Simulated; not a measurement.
**Single-point calculation of BaF2**

BaF2 (Fm-3m, 3 atoms in the cell), computed with DFT r2SCAN, scalar-relativistic, plane waves, PAW, no spin polarisation.

The structure derives from an entry of the Crystallography Open Database. It belongs to a series of runs on one base structure; here: strain -0.050 along x and y, -0.050 along z, atoms carried along. Figures and captions count atoms from 1; the log counts them from 0 in places.

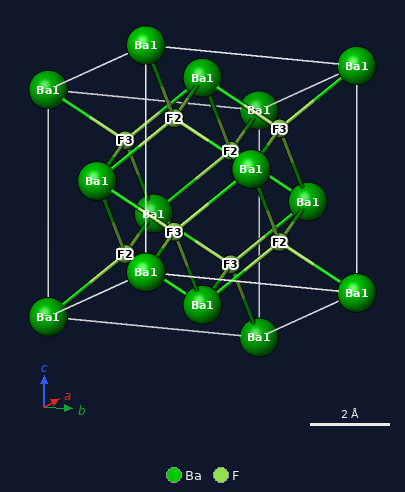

The input geometry (ball-and-stick view of the cell 4 times as large as that of the calculation, set on its symmetry axes, seen at an oblique angle; atoms are numbered from 1 in the order of the input). An atom can appear more than once, as a periodic image. Near neighbours in the periodic cell (some may lie outside the picture): Ba has 8 F at 2.55 Å; F has 4 Ba at 2.55 Å.

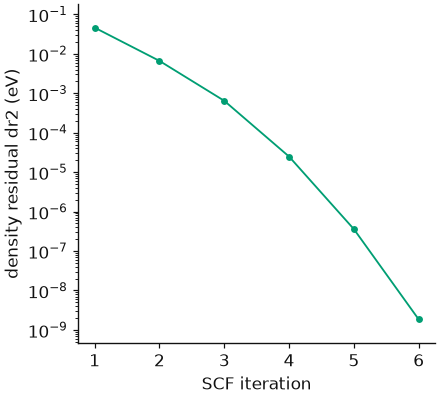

Convergence of the self-consistent field: density residual dr2 against the SCF iteration. The residual falls at every step.

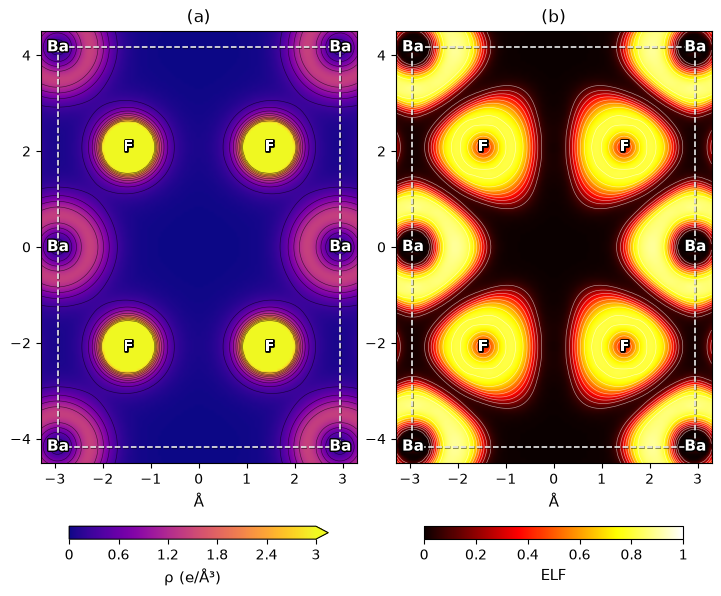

(a) valence charge density (pseudo); (b) electron localisation function on the (110) plane of the conventional cell. Atoms in the plane: Ba and F. Ba–F (2.55 Å): the density is about 0.31 e/Å³ at the midpoint, with its minimum of 0.26 e/Å³ about 1.4 Å from Ba; the ELF is about 0.20 at the midpoint and 0.10 at its lowest between the atoms (ionic bonding with no shared pair). Away from the nuclei the density in this plane falls to 0.004 e/Å³ at its lowest. The strong features right at Ba lie inside the PAW spheres (semicore, d or f shells) and say nothing about bonding. The plotted fields are those of the smooth pseudo-waves, so they aren't physical inside the PAW spheres.

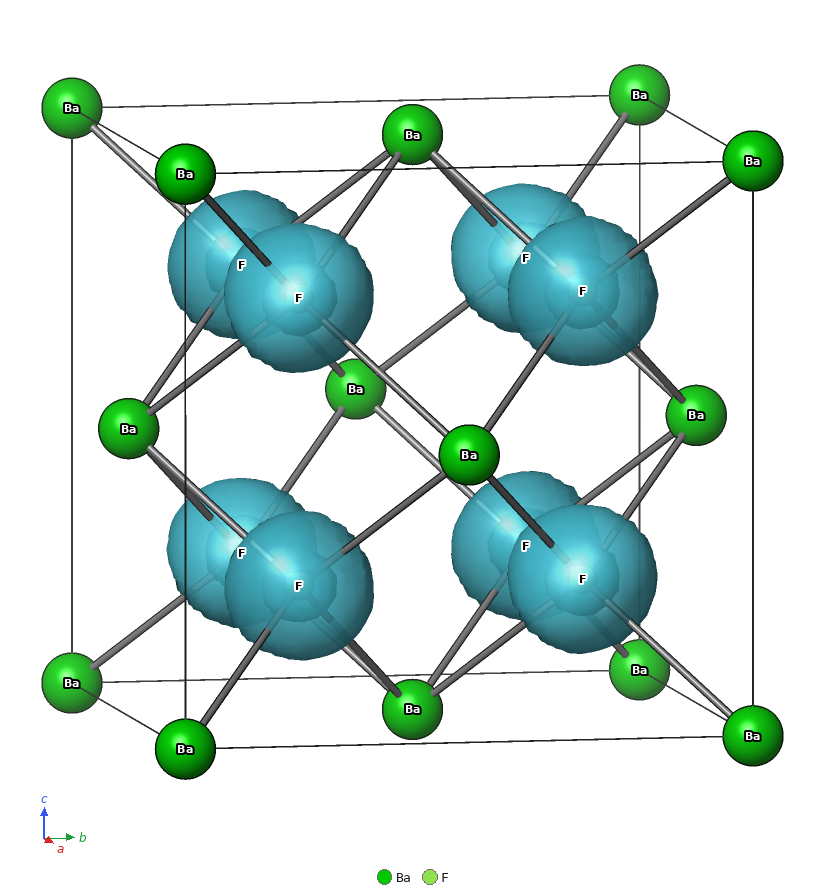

Isosurface of the ELF at 0.75 (cyan), seen slightly off an axis. Core shells and regions of very low density are left out. Sticks mark near contacts. The outline is the cell set on symmetry axes.

The input that produced these results follows, with the program's output.

**Input**
```yaml
crystal:
  lattice:
    - [0.0, 2.9450475, 2.9450475]
    - [2.9450475, 0.0, 2.9450475]
    - [2.9450475, 2.9450475, 0.0]
  atoms:
    - { symbol: Ba, position: [0.0, 0.0, 0.0] }
    - { symbol: F, position: [0.25, 0.25, 0.25] }
    - { symbol: F, position: [0.75, 0.75, 0.75] }
basis:
  ecutwfc: 500
kpoints:
  mp_grid: { grid: [6, 6, 6] }
hamiltonian:
  xc: r2scan
scf:
  occupations: { method: gaussian, width: 0.05 }
output:
  forces: true
  stress: true
  eigenvalues: true
  write_density: true
  write_potential: true
  elf: true
  volumetric_format: npy
```

Run as:
```bash
dft run input.yaml --threads 1 --pin off --max-ram 2560MiB --backend cpu --events-out ev --progress --plain --runs-dir out
```

**The program's output**
```
Engine: dft, aarch64-unknown-linux-gnu
Pseudopotentials: kind: paw
Pseudopotential: Ba, paw, valence charge 10, recommended cutoff 500 eV (meta_gga), Ba.paw
Pseudopotential: F, paw, valence charge 7, recommended cutoff 500 eV (meta_gga), F.paw
Functional definition: r2SCAN
  parameter k0 = 0.174
  parameter k1 = 0.065
  parameter a1 = 4.9479
  exchange = r2scan_x(k0 = k0, k1 = k1, a1 = a1)
  correlation = r2scan_c
Crystal: 3 atoms, lattice volume = 51.087 Å³
Basis set: ecut = 500 eV, 1291 PW (Γ), exchange–correlation on 128×128×128 points (64 copies of the dense FFT grid, shifted against one another)
Bands: 16, of which v1, the nominal top of the filled ones, is band 12 counted from 1 (11 counted from 0)
Symmetry: 48 space group operations
Space group: Fm-3m (ITA 225), of the structure as read, at distance tolerance 3.7e-5 Å
k-points: 16 of 216
Non-local potential: Ba, projectors of the file, l = 0: 3, l = 1: 2, l = 2: 2, l = 3: 2
Non-local potential: F, projectors of the file, l = 0: 2, l = 1: 2, l = 2: 1
PAW form: soft (Blöchl's): semilocal exchange-correlation on the pseudo side does not see the compensation charge
PAW frozen core: Ba, regenerated for the run's functional (the file was generated under x = pbe(κ = 0.804, μ = 0.2195149727645171), c = pbe(β = 0.06672455060314922))
PAW frozen core: F, regenerated for the run's functional (the file was generated under x = pbe(κ = 0.804, μ = 0.2195149727645171), c = pbe(β = 0.06672455060314922))
PAW one-centre angular grid: Ba, 302 points (default); XC on 160 Gauss nodes
PAW one-centre angular grid: F, 302 points (default); XC on 160 Gauss nodes
Initial density: superposition of atomic densities (neutral atoms: chi_scale 0, normalization atom), corrected by the library's trained network
Initial wavefunctions: pseudopotential atomic-orbital guess
Functional: x = r2scan, c = r2scan; τ floored in thin density (d = 2e-4 eV/Å³)
SCF iter   1: F=—  HF=-7590.319808 eV  |F-HF|=—  |Δ(HF+E_count)|=         —  Δρ=9.49e-3  dr2=4.62e-2  dr2_τ=7.80e-2  ethr=1.77e-3  ⟨swp⟩=6.9  Hψ=1729  notcnv=0
preconditioner: auto → none  [insulator: Δε(μ)=8.301 eV  Ē_g=18.634 eV  σ=0.050 eV  W_gap=1.00  n_scr=14 (ndim 8)  ℏωp=25.5 eV  f_vac=0.113  D(μ)=0.00/eV (n_scr^D=0)  ε∞_Penn≈2.9]
SCF iter   2: F=—  HF=-7590.425147 eV  |F-HF|=—  |Δ(HF+E_count)|=   1.05e-1  Δρ=6.13e-3  dr2=6.63e-3  dr2_τ=1.86e-3  ethr=1.92e-4  ⟨swp⟩=3.0  Hψ=682  notcnv=0
SCF iter   3: F=—  HF=-7590.423797 eV  |F-HF|=—  |Δ(HF+E_count)|=   1.35e-3  Δρ=1.75e-3  dr2=6.44e-4  dr2_τ=1.58e-4  ethr=2.76e-5  ⟨swp⟩=2.2  Hψ=454  notcnv=0
SCF iter   4: F=—  HF=-7590.423915 eV  |F-HF|=—  |Δ(HF+E_count)|=   1.18e-4  Δρ=4.25e-4  dr2=2.48e-5  dr2_τ=7.83e-6  ethr=2.68e-6  ⟨swp⟩=2.9  Hψ=492  notcnv=0
SCF iter   5: F=—  HF=-7590.423934 eV  |F-HF|=—  |Δ(HF+E_count)|=   1.91e-5  Δρ=3.72e-5  dr2=3.58e-7  dr2_τ=5.41e-8  ethr=1.03e-7  ⟨swp⟩=2.6  Hψ=455  notcnv=0
SCF iter   6: F=-7590.423935 eV  HF=-7590.423935 eV  |F-HF|=8.08e-10  |Δ(HF+E_count)|=   4.67e-7  Δρ=2.29e-6  dr2=1.84e-9  dr2_τ=3.03e-10  ethr=4.17e-10  ⟨swp⟩=10.2  Hψ=2217  notcnv=0
SCF 1 converged in 6 iterations: F = -7590.423935 eV  dr2 = 1.84e-9
  greatest PAW one-centre occupation: 0.950 electrons in one spin orbital (limit 2), on the Ba atom at site 0 (counted from 0), in its partial waves of l = 0
SCF converged after 6 iterations
Free energy (F): -7590.423935 eV
Harris-Foulkes:  -7590.423935 eV  (|F-HF|=8.08e-10)
Internal energy: -7590.423935 eV  (E = F + TS)
E sigma→0 (E₀):  -7590.423935 eV
Fermi energy:    8.174313 eV
--- Per-component energies (eV) ---
  E_band       = -82.059193
  E_kinetic    = 593.191131
  E_local      = -1444.682654  (includes V_loc(G=0)·N_el)
  E_nonlocal   = 201.950980
  E_hartree    = 551.650872
  E_xc         = -319.762333
  E_vxc        = -385.577172  (∫ρ·V_xc dr)
  E_paw        = -5658.106893  (= ΣΔE_a)
  E_vpaw       = -174.543295  (= ΣTr[D̂ρ^β])
  E_aug_tail   = 0.002078  (compensation charges beyond the density's cutoff)
  E_vtau       = 24.297330  (kinetic-family band-sum trace: ∫τ·v_τ [+ j·A + Jᵃ·Aᵃ] dr)
  E_ewald      = -1514.674748
  E_core_change = 0.007633  (= ΣΔE_core)
  E_smearing   = -0.000000  (= −TS)
  E_closure    = -0.000000  (closes the sum)
  Σ components = -7590.423935   (vs F -7590.423935, Δ=0.00e0)
--- Forces (eV/Å), atoms counted from 1 ---
  atom   1  Ba    -0.00000000     0.00000000     0.00000000
  atom   2  F      0.00000000    -0.00000000     0.00000000
  atom   3  F      0.00000000    -0.00000000     0.00000000
  max |Σ_I F_I| component: 1.85e-17 eV/Å
--- Stress (GPa, compression-positive) ---
       13.202573       0.000000       0.000000
       -0.000000      13.202573       0.000000
        0.000000      -0.000000      13.202573
  P = ⅓ Tr σ = 13.2026 GPa (132.026 kbar)
--- Band table (eV; the first three rows and the last of 16) ---
  k-point 0: bands = ["-19.2507", "-16.2189", "-15.5446", "-3.1140", "-3.1140", "-3.1140", "2.1644", "2.1644", "2.1644", "3.9694", "3.9694", "3.9694", "12.2514", "14.7251", "14.7251", "17.8408"]
  k-point 1: bands = ["-19.1212", "-16.2571", "-15.7070", "-3.2096", "-3.1971", "-3.1971", "2.3145", "2.3145", "2.5753", "3.7785", "3.9564", "3.9564", "12.8897", "14.6927", "14.6927", "17.4062"]
  k-point 2: bands = ["-18.8102", "-16.4061", "-16.0113", "-3.3563", "-3.3505", "-3.3505", "2.5624", "2.5624", "3.3113", "3.5536", "3.9829", "3.9829", "13.9244", "14.6932", "14.6932", "16.2341"]
  k-point 15: bands = ["-18.3109", "-16.6107", "-16.4678", "-3.8867", "-3.5932", "-3.0505", "2.5307", "3.6105", "3.6846", "3.7490", "3.7961", "3.9153", "12.3561", "15.3918", "15.6930", "16.7298"]
```

**Key numbers**

```json
{"quantity": "outcome", "value": "converged"}
{"quantity": "space group (tolerance 0.01 Å)", "value": "Fm-3m (225)"}
{"quantity": "electrons treated", "value": "24"}
{"quantity": "free energy", "value": "−7590.4239 eV"}
{"quantity": "Fermi energy", "value": "8.174 eV"}
{"quantity": "gap on the k-point mesh", "value": "7.99 eV"}
{"quantity": "pressure", "value": "13.20 GPa"}
{"quantity": "largest force (length of the vector)", "value": "under 0.001 eV/Å"}
{"quantity": "hardware", "value": "1 thread of Arm Neoverse V1, 24 GiB of memory available, shared host"}
{"quantity": "wall time", "value": "3.5 s"}
{"quantity": "peak memory", "value": "0.42 GiB"}
```

**Notes**

The cell is under a pressure of 13.2 GPa at this level, so it is not at its volume of zero pressure.
